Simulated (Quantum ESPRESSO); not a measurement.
Electronic-structure run of SiO₂ (part 2 of 2)

SiO₂ (P3₂21, 9 atoms in the cell); Kohn-Sham DFT of a periodic cell, LDA, JTH 2.0 LDA, no spin polarisation (Quantum ESPRESSO 7.5); cutoff 489.81 eV, 6×6×5 k-mesh, fermi-dirac of 0.025 eV. The structure derives from a Materials Project entry. The geometry was changed: volume scaled by 1.08.

Geometry of the input (Å; fractional positions):
```
5.0443  0.0000  0.0000
-2.5222  4.3685  0.0000
0.0000  0.0000  5.5728
Si 0.4688  0.0000  0.6667
Si 0.5312  0.5312  0.0000
Si 0.0000  0.4688  0.3333
O  0.7314  0.1445  0.4522
O  0.8555  0.5869  0.1188
O  0.4131  0.2686  0.7855
O  0.2686  0.4131  0.2145
O  0.5869  0.8555  0.8812
O  0.1445  0.7314  0.5478
```

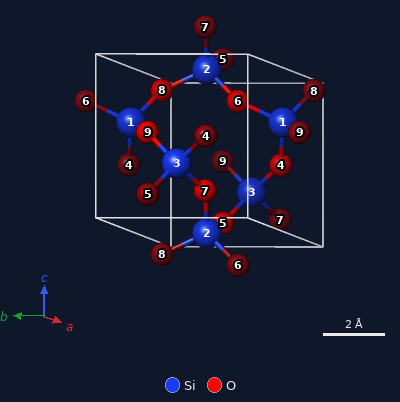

Fig. 1: The structure as given in the input (ball-and-stick view of the cell of the calculation, seen at an oblique angle; neighbours outside the cell are drawn fainter; atoms are numbered from 1 in the order of the input). An atom can appear more than once, as a periodic image.

## What the program printed, continued
```
   -17.2729 -15.8624 -15.8624 -15.2483 -15.2265 -15.2265  -6.6323  -6.6323
    -3.7662  -3.7630  -3.5668  -3.5668  -1.2054  -1.2054  -0.9802  -0.8169
     0.1258   0.1258   0.1527   0.5666   0.5666   0.8310   1.2238   1.2238
     6.5967  10.0451  10.0451  10.4364  10.4364  11.3081  12.2513  12.7929
    13.1504

          k = 0.0000 0.0000 0.1810 (  2996 PWs)   bands (ev):

   -17.2008 -16.2744 -15.5098 -15.2477 -15.2361 -15.2159  -7.2783  -5.8264
    -3.9255  -3.7979  -3.7943  -3.2867  -1.3007  -1.0205  -0.9474  -0.6872
    -0.0457   0.0515   0.1236   0.2369   0.5435   0.9282   1.2601   1.3890
     6.9828   9.8661   9.9782  10.1384  10.7965  11.4448  11.6869  12.6389
    12.9085

          k = 0.0000 0.0000 0.3621 (  2996 PWs)   bands (ev):

   -16.9922 -16.6702 -15.3020 -15.2461 -15.2425 -15.2089  -7.6406  -5.0096
    -4.3381  -3.9108  -3.8983  -3.0722  -1.1847  -0.9495  -0.9228  -0.4467
    -0.2709  -0.1704  -0.0966   0.1040   0.4044   1.1620   1.3768   1.3960
     7.9325   9.0568   9.9619  10.1221  10.8159  11.3368  11.7821  12.1828
    12.3721

          k = 0.0000 0.1925 0.0000 (  3022 PWs)   bands (ev):

   -17.1973 -15.9461 -15.8511 -15.2747 -15.2416 -15.2282  -6.6657  -6.4536
    -3.7906  -3.7674  -3.7011  -3.4301  -1.3428  -1.1537  -0.9573  -0.6450
    -0.1402   0.0900   0.1399   0.5166   0.5709   0.7592   1.2696   1.3020
     7.0113   9.9526  10.0247  10.4462  10.5980  11.6310  11.9103  12.4495
    12.8806

          k = 0.0000 0.1925 0.1810 (  3023 PWs)   bands (ev):

   -17.1299 -16.2696 -15.5896 -15.2740 -15.2382 -15.2295  -7.1383  -5.8314
    -4.0917  -3.7980  -3.6120  -3.3166  -1.3803  -1.0305  -0.9091  -0.6558
    -0.3037   0.1182   0.1571   0.2690   0.6435   0.8142   1.1827   1.4515
     7.3326   9.8755  10.0636  10.2188  10.7671  11.5016  11.6494  12.2049
    13.0303

          k = 0.0000 0.1925 0.3621 (  3000 PWs)   bands (ev):

   -16.9362 -16.6296 -15.4036 -15.2795 -15.2450 -15.2233  -7.4492  -5.1092
    -4.4942  -3.8319  -3.7484  -3.1190  -1.3098  -1.0642  -0.8691  -0.5566
    -0.3913  -0.0224   0.0916   0.1936   0.4772   1.0638   1.2382   1.4245
     8.1529   9.2155  10.0217  10.2760  10.7741  11.2035  11.7683  11.9519
    12.7251

          k = 0.0000 0.3849 0.0000 (  3012 PWs)   bands (ev):

   -16.9947 -16.1801 -15.8270 -15.3052 -15.2679 -15.2426  -6.7295  -6.0316
    -4.0797  -3.7966  -3.7319  -3.1600  -1.4349  -1.0740  -0.9564  -0.6028
    -0.4451  -0.0389   0.0553   0.4870   0.5613   0.7474   1.2805   1.4182
     7.9713   9.8780  10.0098  10.5781  10.9792  11.3290  11.7250  12.3793
    12.7319

          k = 0.0000 0.3849 0.1810 (  3029 PWs)   bands (ev):

   -16.9464 -16.2893 -15.7770 -15.3002 -15.2625 -15.2448  -6.8534  -5.7935
    -4.3544  -3.7865  -3.5145  -3.2187  -1.4473  -1.1111  -0.9033  -0.7873
    -0.3467   0.0360   0.1813   0.4262   0.5497   0.8319   1.1019   1.4669
     8.1569   9.8376  10.2883  10.5309  10.9277  11.1928  11.3226  12.1490
    12.7255

          k = 0.0000 0.3849 0.3621 (  3023 PWs)   bands (ev):

   -16.8233 -16.4930 -15.6974 -15.3076 -15.2629 -15.2404  -6.9807  -5.4033
    -4.6858  -3.7363  -3.4924  -3.2288  -1.4641  -1.3364  -0.7269  -0.6552
    -0.4005   0.1202   0.2328   0.3938   0.6268   0.7618   1.0762   1.3964
     8.6540   9.6238  10.1760  10.6510  10.7095  11.2328  11.3757  11.9082
    12.4107

          k = 0.0000-0.5774 0.0000 (  3018 PWs)   bands (ev):

   -16.8201 -16.3756 -15.8141 -15.3139 -15.2803 -15.2516  -6.7600  -5.7562
    -4.3085  -3.7820  -3.7472  -3.0120  -1.3842  -1.2197  -0.9767  -0.5913
    -0.4556  -0.1246  -0.0432   0.4930   0.5554   0.8026   1.2511   1.4646
     8.7351   9.5322  10.2647  10.3855  11.2863  11.3494  11.7618  11.8539
    12.4508

          k = 0.0000-0.5774 0.1810 (  3036 PWs)   bands (ev):

   -16.8012 -16.3661 -15.8512 -15.3122 -15.2858 -15.2472  -6.7140  -5.7244
    -4.5169  -3.7676  -3.5432  -3.1258  -1.4271  -1.3409  -0.8576  -0.6561
    -0.2638  -0.1704   0.1019   0.4272   0.6318   0.8198   1.1442   1.4145
     8.8509   9.5539  10.2057  10.6236  11.1530  11.3241  11.5528  11.8028
    12.3528

          k = 0.0000-0.5774 0.3621 (  3046 PWs)   bands (ev):

   -16.7681 -16.3502 -15.9116 -15.3270 -15.2752 -15.2447  -6.6332  -5.6714
    -4.7507  -3.6833  -3.3631  -3.3288  -1.4916  -1.4743  -0.7689  -0.5037
    -0.3496   0.0289   0.3018   0.4408   0.6005   0.8492   0.9311   1.3450
     9.0484   9.6589  10.3372  10.7028  10.9630  11.2055  11.3203  11.7928
    12.2169

          k = 0.1667 0.2887 0.0000 (  3021 PWs)   bands (ev):

   -17.0559 -16.1048 -15.8394 -15.2985 -15.2638 -15.2358  -6.7224  -6.1311
    -4.0627  -3.7826  -3.6698  -3.2374  -1.4037  -1.1444  -0.8800  -0.5386
    -0.4968  -0.0199   0.1865   0.3621   0.6578   0.7013   1.2774   1.4019
     7.6958   9.9035  10.0677  10.5350  10.8079  11.4797  11.7153  12.5182
    12.5383

          k = 0.1667 0.2887 0.1810 (  3022 PWs)   bands (ev):

   -16.9992 -16.2834 -15.7169 -15.2938 -15.2681 -15.2369  -6.9250  -5.8005
    -4.3142  -3.7611  -3.5072  -3.2934  -1.4621  -1.0432  -0.9280  -0.6619
    -0.3706   0.0404   0.1309   0.3873   0.6356   0.7645   1.1725   1.4358
     7.9370   9.8019  10.1470  10.4551  10.8990  11.2657  11.6298  12.2406
    12.7725

          k = 0.1667 0.2887 0.3621 (  3027 PWs)   bands (ev):

   -16.8481 -16.5449 -15.6020 -15.2989 -15.2623 -15.2423  -7.1128  -5.2960
    -4.6761  -3.7226  -3.5729  -3.2119  -1.4448  -1.2418  -0.7801  -0.6512
    -0.3411   0.0423   0.1760   0.3685   0.5733   0.8927   1.1739   1.3256
     8.5559   9.4172  10.1144  10.4769  10.8937  11.1795  11.4601  12.0712
    12.5917

          k = 0.1667 0.4811 0.0000 (  3018 PWs)   bands (ev):

   -16.8259 -16.3590 -15.8308 -15.3118 -15.2767 -15.2515  -6.7800  -5.6692
    -4.4962  -3.7414  -3.6709  -3.0132  -1.3683  -1.1709  -1.0329  -0.5685
    -0.4463  -0.1517   0.0322   0.3439   0.5376   0.8948   1.2288   1.4750
     8.6570   9.7585  10.0976  10.6074  11.0838  11.3420  11.5736  11.9117
    12.6193

          k = 0.1667 0.4811 0.1810 (  3019 PWs)   bands (ev):

   -16.8049 -16.3571 -15.8579 -15.3082 -15.2868 -15.2490  -6.7266  -5.6519
    -4.6409  -3.7460  -3.5090  -3.1222  -1.4390  -1.2324  -0.9834  -0.5964
    -0.3350  -0.1207   0.1996   0.3291   0.5740   0.9128   1.1009   1.4192
     8.7536   9.7584  10.3208  10.5594  11.0365  11.2195  11.4282  11.9238
    12.4704

          k = 0.1667 0.4811 0.3621 (  3033 PWs)   bands (ev):

   -16.7641 -16.3669 -15.8905 -15.3199 -15.2794 -15.2565  -6.6299  -5.6313
    -4.8265  -3.6484  -3.4015  -3.3059  -1.5336  -1.3433  -0.8722  -0.5042
    -0.3216  -0.0329   0.3434   0.5095   0.6572   0.7522   0.9995   1.2665
     8.9646   9.8414  10.3320  10.6835  10.8212  11.2106  11.4474  11.7738
    12.1797

          k = 0.3333 0.5774 0.0000 (  3027 PWs)   bands (ev):

   -16.5929 -16.5929 -15.8418 -15.3129 -15.2671 -15.2671  -6.8129  -5.1019
    -5.1019  -3.6738  -3.6738  -2.9240  -1.2527  -1.2527  -1.1407  -0.4211
    -0.4211  -0.2819  -0.0620   0.3909   0.3909   1.1035   1.1035   1.5001
     9.4130   9.4130   9.9657  11.1152  11.1152  11.1204  11.4565  11.4565
    12.5881

          k = 0.3333 0.5774 0.1810 (  3021 PWs)   bands (ev):

   -16.6888 -16.4400 -15.8948 -15.3096 -15.2982 -15.2544  -6.6802  -5.4047
    -4.9694  -3.7199  -3.5047  -3.0620  -1.4454  -1.1628  -1.1112  -0.4013
    -0.3495  -0.2705   0.1637   0.2994   0.5523   1.0259   1.0656   1.3819
     9.1947   9.7582  10.0712  10.8913  10.9956  11.0683  11.5684  11.9038
    12.1831

          k = 0.3333 0.5774 0.3621 (  3036 PWs)   bands (ev):

   -16.7323 -16.2438 -16.0433 -15.3244 -15.2927 -15.2673  -6.3244  -5.8533
    -4.9305  -3.5963  -3.3664  -3.3456  -1.5718  -1.1484  -1.1145  -0.3127
    -0.2913  -0.2459   0.4902   0.4968   0.6679   0.8742   0.9287   1.1072
     9.0890  10.2208  10.2913  10.6754  10.9039  10.9747  11.6835  11.7652
    12.2349

          k = 0.0000 0.1925-0.1810 (  3023 PWs)   bands (ev):

   -17.1294 -16.2731 -15.5807 -15.2693 -15.2548 -15.2237  -7.1376  -5.8315
    -4.0872  -3.7959  -3.5997  -3.3427  -1.4028  -1.0246  -0.9143  -0.6029
    -0.2572   0.0478   0.1321   0.2899   0.6137   0.8480   1.2137   1.4193
     7.3445   9.8088   9.9764  10.2606  10.8570  11.5018  11.7401  12.3140
    12.8547

          k = 0.0000 0.1925-0.3621 (  3000 PWs)   bands (ev):

   -16.9351 -16.6316 -15.3954 -15.2781 -15.2561 -15.2209  -7.4489  -5.1088
    -4.4938  -3.8325  -3.7435  -3.1292  -1.3128  -1.0740  -0.8719  -0.5216
    -0.3629  -0.0224   0.0193   0.2179   0.4764   1.0659   1.3231   1.3430
     8.1833   9.1516  10.0672  10.1641  10.8738  11.2469  11.7314  12.0533
    12.6282

          k = 0.0000 0.3849-0.1810 (  3029 PWs)   bands (ev):

   -16.9431 -16.3068 -15.7488 -15.3005 -15.2829 -15.2384  -6.8508  -5.7932
    -4.3493  -3.7533  -3.5314  -3.2655  -1.5019  -1.1299  -0.8629  -0.6004
    -0.3216  -0.0537   0.0387   0.4526   0.6324   0.7516   1.2397   1.3759
     8.2083   9.7149   9.9737  10.6514  10.9774  11.2372  12.0106  12.0922
    12.6500

          k = 0.0000 0.3849-0.3621 (  3023 PWs)   bands (ev):

   -16.8184 -16.5036 -15.6823 -15.3112 -15.2716 -15.2376  -6.9794  -5.4011
    -4.6878  -3.7163  -3.4919  -3.2649  -1.4802  -1.3273  -0.7524  -0.5793
    -0.3455   0.0470   0.1784   0.3769   0.5998   0.9040   1.0996   1.3171
     8.7862   9.3533  10.1226  10.5073  11.1184  11.2016  11.3856  12.1589
    12.4245

          k =-0.1667 0.4811-0.1810 (  3019 PWs)   bands (ev):

   -16.8025 -16.3654 -15.8479 -15.3101 -15.2900 -15.2483  -6.7256  -5.6515
    -4.6399  -3.7377  -3.5143  -3.1355  -1.4675  -1.2186  -0.9622  -0.5389
    -0.3365  -0.1425   0.1100   0.3651   0.6232   0.8431   1.1746   1.3872
     8.7834   9.7520  10.0664  10.7622  10.9600  11.2933  11.5325  12.1034
    12.3298

          k =-0.1667 0.4811-0.3621 (  3033 PWs)   bands (ev):

   -16.7622 -16.3729 -15.8838 -15.3218 -15.2809 -15.2557  -6.6293  -5.6306
    -4.8274  -3.6400  -3.3969  -3.3238  -1.5377  -1.3419  -0.8637  -0.5030
    -0.2763  -0.0839   0.3510   0.4559   0.6570   0.8337   0.9995   1.2343
     9.0098   9.7376  10.2615  10.7192  10.9520  11.2374  11.3188  11.9536
    12.2181

     the Fermi energy is     5.6695 ev

!    total energy              =    -379.32527876 Ry
     total all-electron energy =      -379.325279 Ry
     estimated scf accuracy    <          1.3E-09 Ry
     smearing contrib. (-TS)   =       0.00000000 Ry
     internal energy E=F+TS    =    -379.32527876 Ry

     The total energy is F=E-TS. E is the sum of the following terms:
     one-electron contribution =    -106.90234971 Ry
     hartree contribution      =      79.04206459 Ry
     xc contribution           =     -56.00710632 Ry
     ewald contribution        =    -135.40110402 Ry
     one-center paw contrib.   =    -160.05678330 Ry

     convergence has been achieved in  10 iterations

     negative rho (up, down):  1.259E-02 0.000E+00

     Forces acting on atoms (cartesian axes, Ry/au):

     atom    1 type  1   force =     0.00263894   -0.00000000    0.00000000
     atom    2 type  1   force =    -0.00131947   -0.00228539    0.00000000
     atom    3 type  1   force =    -0.00131947    0.00228539    0.00000000
     atom    4 type  2   force =    -0.01267931    0.02776122    0.01619006
     atom    5 type  2   force =    -0.01770227   -0.02486121    0.01619006
     atom    6 type  2   force =     0.03038158   -0.00290001    0.01619006
     atom    7 type  2   force =    -0.01770227    0.02486121   -0.01619006
     atom    8 type  2   force =    -0.01267931   -0.02776122   -0.01619006
     atom    9 type  2   force =     0.03038158    0.00290001   -0.01619006

     Total force =     0.084748     Total SCF correction =     0.000072

     Computing stress (Cartesian axis) and pressure

     negative rho (up, down):  1.259E-02 0.000E+00
          total   stress  (Ry/bohr**3)                   (kbar)     P=     -170.10
  -0.00114367   0.00000000  -0.00000000         -168.24        0.00       -0.00
   0.00000000  -0.00114367  -0.00000000            0.00     -168.24       -0.00
  -0.00000000  -0.00000000  -0.00118154           -0.00       -0.00     -173.81

=------------------------------------------------------------------------------=
   JOB DONE.
=------------------------------------------------------------------------------=
```

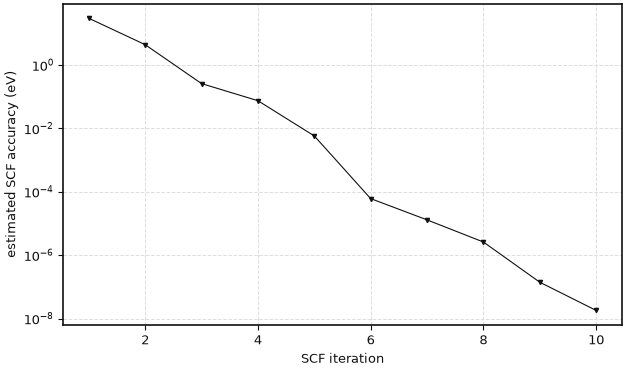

Fig. 2: Convergence of the self-consistent field: estimated SCF accuracy against the iteration. The field takes 10 iterations in all.

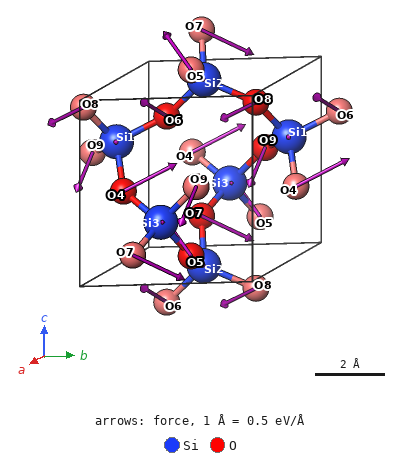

Fig. 3: Forces on the atoms as pink arrows (ball-and-stick view of the cell of the calculation, seen slightly off an axis; neighbours outside the cell are drawn fainter; atoms are numbered from 1 in the order of the input). The largest act on all 6 O atoms (0.89 eV/Å). The geometry is not a stationary point of this energy.

Cost: the LDA band structure behind this (9 atoms in its input) took 3.4 min (wall time) on one thread of AMD EPYC 7B13 (Zen 3). The host was shared with other jobs.
